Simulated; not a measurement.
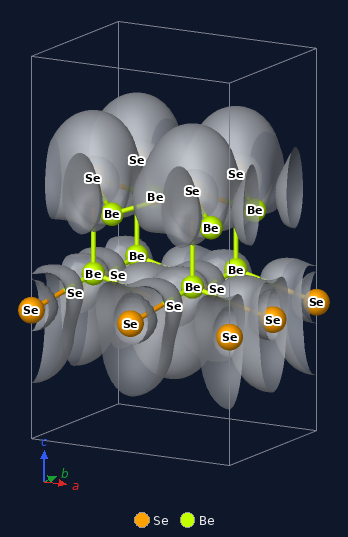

The picture shows: BeSe (slab). Isosurface of the electron localisation function at 0.7 (grey), seen slightly off an axis. Core shells and regions of very low density are left out. Sticks mark near contacts.

Method: DFT PBE+D3(BJ), scalar-relativistic, plane waves, PAW.

### What do the ELF domains correspond to?

The surface consists of two regions wrapped around Se (the valence shell of each), counted in one cell of 4 atoms. Counts are for one cell; the picture repeats the cell along the surface.

Values along some short contacts:
Be–Se (2.19 Å): the ELF peaks at about 0.90 between the atoms, as expected for a polar covalent bond. Be–Se (2.39 Å): the ELF is about 0.75 at the midpoint.

### Does the calculation make it a metal, or give it a gap?

It is gapped, with a Kohn–Sham gap of 2.2 eV on the k-point mesh, an upper bound to the gap of this method.

Time and hardware: the PBE+D3(BJ) single point behind this (4 atoms in its input) took 22 s (wall time) on one thread of Intel Xeon at 2.5 GHz (Skylake/Cascade Lake), with a peak memory of 0.42 GiB. The host was shared, so the time is rough. The program was a development build.
